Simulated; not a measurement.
# Calculations on Ga₉N₇

## 1. Relaxation

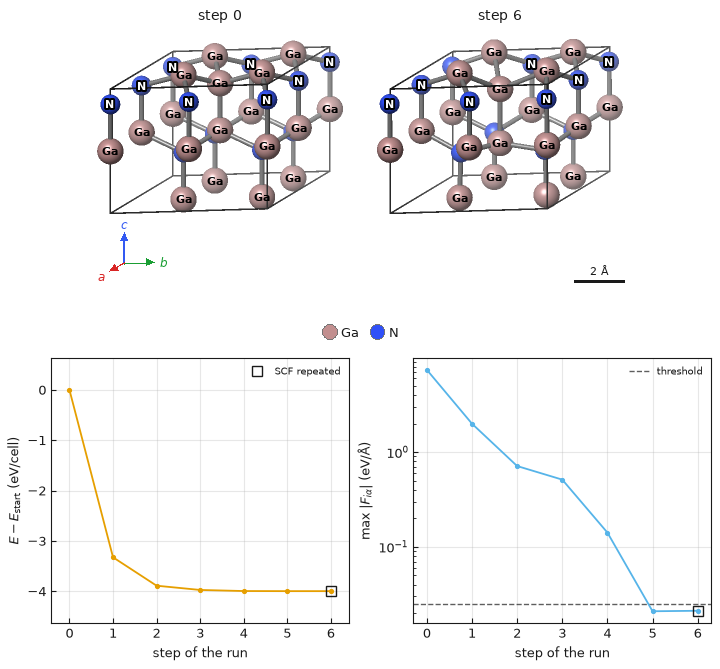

First and last geometry of a relaxation of a defect cell of composition Ga9N7, with the history of the run. Style: ball-and-stick. Shown: the cell of the calculation, reduced to other axes (origin shifted), slightly off an axis. Lengths and directions refer to the drawn axes.

Case: Ga on a N site (b), charge +0, atoms relaxed at the host's cell.

These are results of DFT PBE, scalar-relativistic, plane waves, PAW, not measurements.

Input
```yaml
crystal:
  lattice:
    - [0.0, 0.0, 5.2431684095]
    - [3.2183708159, 5.5743817708, 0.0]
    - [-6.4367416318, -1.0e-10, 0.0]
  atoms:
    - { symbol: Ga, position: [0.4991348631, 0.1666666667, 0.3333333333] }
    - { symbol: Ga, position: [0.4991348631, 0.1666666667, 0.8333333333] }
    - { symbol: Ga, position: [0.4991348631, 0.6666666667, 0.3333333333] }
    - { symbol: Ga, position: [0.4991348631, 0.6666666667, 0.8333333333] }
    - { symbol: Ga, position: [0.9991348631, 0.3333333333, 0.6666666667] }
    - { symbol: Ga, position: [0.9991348631, 0.3333333333, 0.1666666667] }
    - { symbol: Ga, position: [0.9991348631, 0.8333333333, 0.6666666667] }
    - { symbol: Ga, position: [0.9991348631, 0.8333333333, 0.1666666667] }
    - { symbol: Ga, position: [0.8758651369, 0.1666666667, 0.3333333333] }
    - { symbol: "N", position: [0.8758651369, 0.1666666667, 0.8333333333] }
    - { symbol: "N", position: [0.8758651369, 0.6666666667, 0.3333333333] }
    - { symbol: "N", position: [0.8758651369, 0.6666666667, 0.8333333333] }
    - { symbol: "N", position: [0.3758651369, 0.3333333333, 0.6666666667] }
    - { symbol: "N", position: [0.3758651369, 0.3333333333, 0.1666666667] }
    - { symbol: "N", position: [0.3758651369, 0.8333333333, 0.6666666667] }
    - { symbol: "N", position: [0.3758651369, 0.8333333333, 0.1666666667] }
  host:
    lattice:
      - [3.2183708159, 0.0, 0.0]
      - [-1.609185408, 2.7871908854, 0.0]
      - [0.0, 0.0, 5.2431684095]
    atoms:
      - { symbol: Ga, position: [0.6666666667, 0.3333333333, 0.4991348631] }
      - { symbol: Ga, position: [0.3333333333, 0.6666666667, 0.9991348631] }
      - { symbol: "N", position: [0.6666666667, 0.3333333333, 0.8758651369] }
      - { symbol: "N", position: [0.3333333333, 0.6666666667, 0.3758651369] }
basis:
  ecutwfc: 420
  xc_grid: 2
kpoints:
  mp_grid: { grid: [4, 4, 4], shift: [0.0, 0.0, 0.0] }
hamiltonian:
  xc: pbe
scf:
  occupations: { method: gaussian, width: 0.01 }
output:
  forces: true
  stress: false
  eigenvalues: true
  charged_corrections:
    defect_position: [0.87586514, 0.16666667, 0.33333333]
    epsilon: [[10.4928, 0.0, 0.0], [0.0, 10.4928, 0.0], [0.0, 0.0, 11.6882]]
  write_density: true
  write_potential: true
  elf: true
  volumetric_format: npy
relax:
  adjacent_minimum: "off"
  f_tol: 0.025
  max_steps: 45
```

Run as
```bash
dft run input.yaml --threads 4 --pin off --max-ram 10240MiB --backend cpu --events-out ev --progress --plain --runs-dir out
```

Question: Did the run converge, and what did it change?

Answer: It converged. The atom that moves furthest is Ga1 (0.54 Å along −c). Largest moves by element: Ga 0.54 Å, N 0.13 Å. The cell stays as it was. Among the contacts that change: Ga5–Ga9 1.967 → 2.286 Å, Ga1–Ga9 1.975 → 2.278 Å, Ga5–N13 1.975 → 1.890 Å, Ga2–N10 1.975 → 1.933 Å. Among the angles between lasting bonds that change: Ga9–Ga1–N13 109.2° → 92.4°, Ga1–N16–Ga8 109.2° → 94.6°, Ga5–N10–Ga6 109.8° → 96.0°. Over 5 accepted moves (6 points after the start) the energy falls by 3.996 eV per cell of the calculation. The largest force component goes from 7.4 to 0.021 eV/Å. 1 step only repeated the SCF at the same geometry.

```csv
step,"E − E(0), meV/atom","largest force component, eV/Å",note
0,0.00,7.4022,
1,-207.75,1.9978,
2,-243.01,0.7133,
3,-248.28,0.5125,
4,-249.63,0.1414,
5,-249.75,0.0209,
6,-249.75,0.0211,"same geometry, SCF repeated"
```

Limits of the set-up: the periodic images lie only 5.2 Å apart, so the values are limited by the cell's size.

## 2. Relaxation

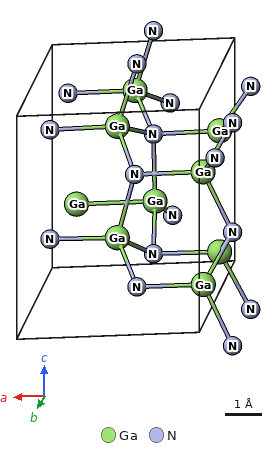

A defect cell of composition Ga9N7 (cell charge −2), before the relaxation. The picture is a ball-and-stick view of the cell of the calculation, seen from a free direction.

Case: Ga on a N site (b), charge -2, atoms relaxed at the host's cell.

The calculation used DFT PBE, scalar-relativistic, plane waves, PAW.

Input file:
```yaml
crystal:
  lattice:
    - [0.0, 0.0, 5.2431684095]
    - [3.2183708159, 5.5743817708, 0.0]
    - [-6.4367416318, -1.0e-10, 0.0]
  atoms:
    - { symbol: Ga, position: [0.404547288, 0.1666666667, 0.3333333333] }
    - { symbol: Ga, position: [0.5133776921, 0.1665591436, 0.8332795718] }
    - { symbol: Ga, position: [0.5133776921, 0.6667204282, 0.3334408564] }
    - { symbol: Ga, position: [0.5133776921, 0.6667204282, 0.8332795718] }
    - { symbol: Ga, position: [1.0152645886, 0.3476306834, 0.6952613668] }
    - { symbol: Ga, position: [1.0152645886, 0.3476306834, 0.1523693166] }
    - { symbol: Ga, position: [1.0111789688, 0.8333333333, 0.6666666667] }
    - { symbol: Ga, position: [1.0152645886, 0.8047386332, 0.1523693166] }
    - { symbol: Ga, position: [0.8343639042, 0.1666666667, 0.3333333333] }
    - { symbol: "N", position: [0.8814570188, 0.1606108523, 0.8303054262] }
    - { symbol: "N", position: [0.8814570188, 0.6696945738, 0.3393891477] }
    - { symbol: "N", position: [0.8814570188, 0.6696945738, 0.8303054262] }
    - { symbol: "N", position: [0.3778785772, 0.3455517526, 0.6911035053] }
    - { symbol: "N", position: [0.3778785772, 0.3455517526, 0.1544482474] }
    - { symbol: "N", position: [0.3859762091, 0.8333333333, 0.6666666667] }
    - { symbol: "N", position: [0.3778785772, 0.8088964947, 0.1544482474] }
  host:
    lattice:
      - [3.2183708159, 0.0, 0.0]
      - [-1.609185408, 2.7871908854, 0.0]
      - [0.0, 0.0, 5.2431684095]
    atoms:
      - { symbol: Ga, position: [0.6666666667, 0.3333333333, 0.4991348631] }
      - { symbol: Ga, position: [0.3333333333, 0.6666666667, 0.9991348631] }
      - { symbol: "N", position: [0.6666666667, 0.3333333333, 0.8758651369] }
      - { symbol: "N", position: [0.3333333333, 0.6666666667, 0.3758651369] }
total_charge: -2
basis:
  ecutwfc: 420
  xc_grid: 2
kpoints:
  mp_grid: { grid: [4, 4, 4], shift: [0.0, 0.0, 0.0] }
hamiltonian:
  xc: pbe
scf:
  occupations: { method: gaussian, width: 0.01 }
output:
  forces: true
  stress: false
  eigenvalues: true
  charged_corrections:
    defect_position: [0.87586514, 0.16666667, 0.33333333]
    epsilon: [[10.4928, 0.0, 0.0], [0.0, 10.4928, 0.0], [0.0, 0.0, 11.6882]]
  write_density: true
  write_potential: true
  elf: true
  volumetric_format: npy
relax:
  adjacent_minimum: "off"
  f_tol: 0.025
  max_steps: 45
```

Run as
```bash
dft run input.yaml --threads 4 --pin off --max-ram 10240MiB --backend cpu --events-out ev --progress --plain --runs-dir out
```

### Where does the relaxation end?

The largest moves, 0.046 Å, are those of Ga5, Ga6 and Ga8. Ga6 goes along [−1 −1 1]. Largest moves by element: Ga 0.046 Å, N 0.012 Å. The cell doesn't change. Among the contacts that change: Ga5–Ga9 2.229 → 2.181 Å, Ga5–N13 1.901 → 1.921 Å, Ga7–N15 1.965 → 1.981 Å, Ga2–N15 1.974 → 1.987 Å. Among the angles between lasting bonds that change: Ga5–N12–Ga8 99.0° → 102.0°. The energy falls by 0.104 eV per cell of the calculation in 3 geometry steps. The largest force component goes from 0.94 to 0.012 eV/Å. The run took 18 s on 4 threads of Intel(R) Xeon(R) Platinum 8488C (Sapphire Rapids), with other jobs on the host, peak memory 0.8 GiB.

Step by step:

| step | E − E(0), meV/atom | largest force component, eV/Å |
| --- | --- | --- |
| 0 | 0.00 | 0.9353 |
| 1 | -6.04 | 0.2412 |
| 2 | -6.50 | 0.0302 |
| 3 | -6.52 | 0.0120 |

Limits of the set-up: the periodic images lie only 5.2 Å apart, so the values are limited by the cell's size; the cell is charged, on a uniform background, and energies carry no finite-size correction.

## 3. Defect

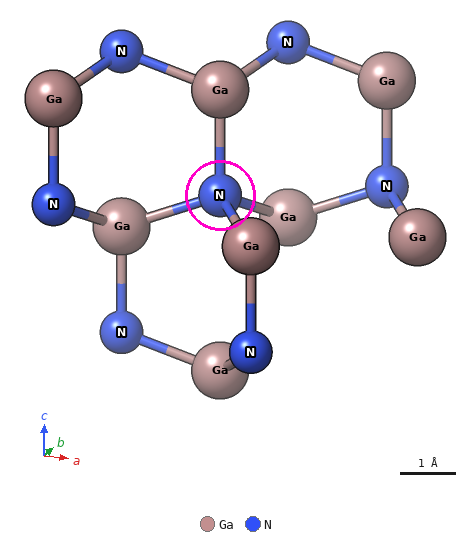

Perfect GaN. Style: ball-and-stick. Shown: the atoms within 4.0 Å of one point, in a slice 3.4 Å thick across the line of sight, slightly off an axis.

These are results of an electronic-structure code, DFT PBE, scalar-relativistic, plane waves, PAW, not measurements. Settings: plane-wave cutoff 420 eV; k-point mesh 4 × 4 × 4; occupations gaussian; smearing width 0.01 eV; collinear spin. The cell is small and the k-mesh coarse, so the numbers are rough. A uniform background neutralises the charged cell. The axes drawn are those of the host's conventional cell.

A nitrogen atom is replaced by gallium at the ringed place, in charge state −1. The supercell has 16 sites, and the atoms are relaxed at the host's cell.

**Predict the relaxed surroundings of the defect.**

In the host the N atom has 4 Ga at 1.97 to 1.98 Å; the Ga atom ends with 4 Ga at 2.23 to 2.25 Å. Of the host's atoms, a gallium atom moves furthest from its site, by 0.54 Å. The Ga atom itself moves about 0.26 Å from where it was put, the exact value depending on how a shift of the host is counted.

The relaxed defect, seen from the same direction:

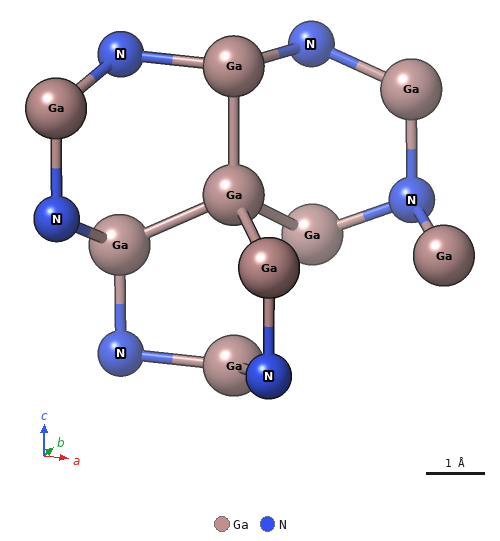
